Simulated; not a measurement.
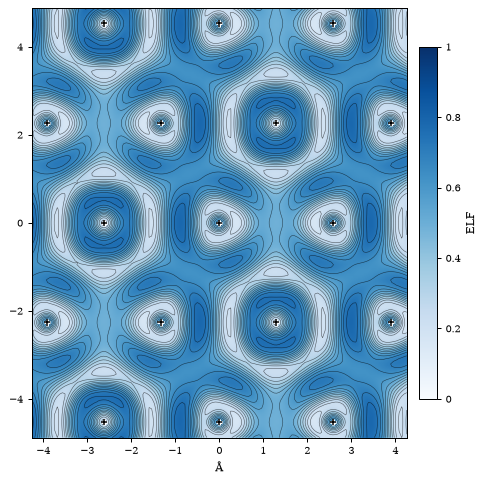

The ELF on a plane through atoms (crosses mark nuclei in the plane).

Theory: DFT r2SCAN, scalar-relativistic, plane waves, PAW.

Candidates:
A. TiSi, a = 3.63 Å, b = 4.24 Å, c = 3.80 Å, α = 90.00°, β = 90.00°, γ = 90.00°. Space group Cmmm; a cell that goes back to a database of computed crystals (as listed there, or changed since), not necessarily the ambient phase; computed without spin polarisation.
B. Si₂Mo, a = 3.20 Å, b = 3.20 Å, c = 7.82 Å, α = 90.00°, β = 90.00°, γ = 90.00°. Space group I4/mmm; computed without spin polarisation.

Question: Which candidate gave the map?

Answer: Candidate B: Si₂Mo on the (110) plane of the conventional cell, which holds Si and Mo. Si–Mo (2.60 Å): the ELF peaks at about 0.70 in the valence shell of Si, 0.9 Å from its nucleus, and is about 0.40 at the midpoint.

Run times: of two timed runs behind this, the shorter took 48 s of wall time and the longer 2.5 min, on one thread of Intel Xeon Platinum 8259CL (Skylake/Cascade Lake) or Intel Xeon Platinum 8488C (Sapphire Rapids). Shared hosts; development build.
